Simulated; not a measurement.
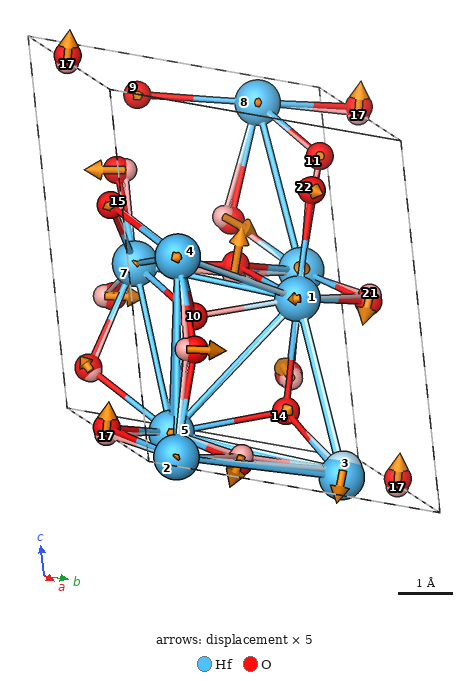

This is a relaxation of a defect cell of composition Hf₈O₁₅ (cell charge +2). The starting structure is drawn faded, the final one solid; orange arrows show the displacements, magnified 5 times.

The picture is a ball-and-stick view of the cell of the calculation (origin shifted), seen slightly off an axis.

Atoms near the defect were shaken at random by about 0.03 Å in each direction, so part of the fall in energy undoes that.

Method: DFT PBE, scalar-relativistic, plane waves, PAW. (plane-wave cutoff 420 eV; k-point mesh 2 × 2 × 2; occupations gaussian; smearing width 0.02 eV; mesh shifted by (0.5, 0.5, 0.5); collinear spin; atoms relaxed in a fixed cell; force threshold 0.03 eV/Å; at most 40 steps)

Atoms of which element are displaced furthest, and by how much?

Oxygen: up to 0.19 Å, against 0.13 Å for hafnium.

What happened in the run?

The largest move is that of an O atom, 0.19 Å roughly along [2 0 3]. Largest moves by element: O 0.19 Å, Hf 0.13 Å. The cell stays as it was. Some distances before and after: Hf–O 2.414 → 2.595 Å, Hf–Hf 3.539 → 3.707 Å, Hf–Hf 3.970 → 3.803 Å, Hf–O 2.135 → 2.284 Å. Among the angles between lasting bonds that change: Hf–O–Hf 117.7° → 130.5°, Hf–O–Hf 116.7° → 126.7°, Hf–O–Hf 140.5° → 132.0°. The energy falls by 0.555 eV per cell of the calculation in 5 accepted moves (6 points after the start). Largest force component: 1.8 eV/Å at the start, 0.014 eV/Å at the end. 1 step only repeated the SCF at the same geometry. The program noted that the starting moments weren't kept. The run took 94 s on 8 threads of Arm Neoverse V1, on a shared host, peak memory 2.1 GiB.

Limits of the set-up: the periodic images lie only 6.8 Å apart, so the values are limited by the cell's size; the cell is charged, on a uniform background, and energies carry no finite-size correction.
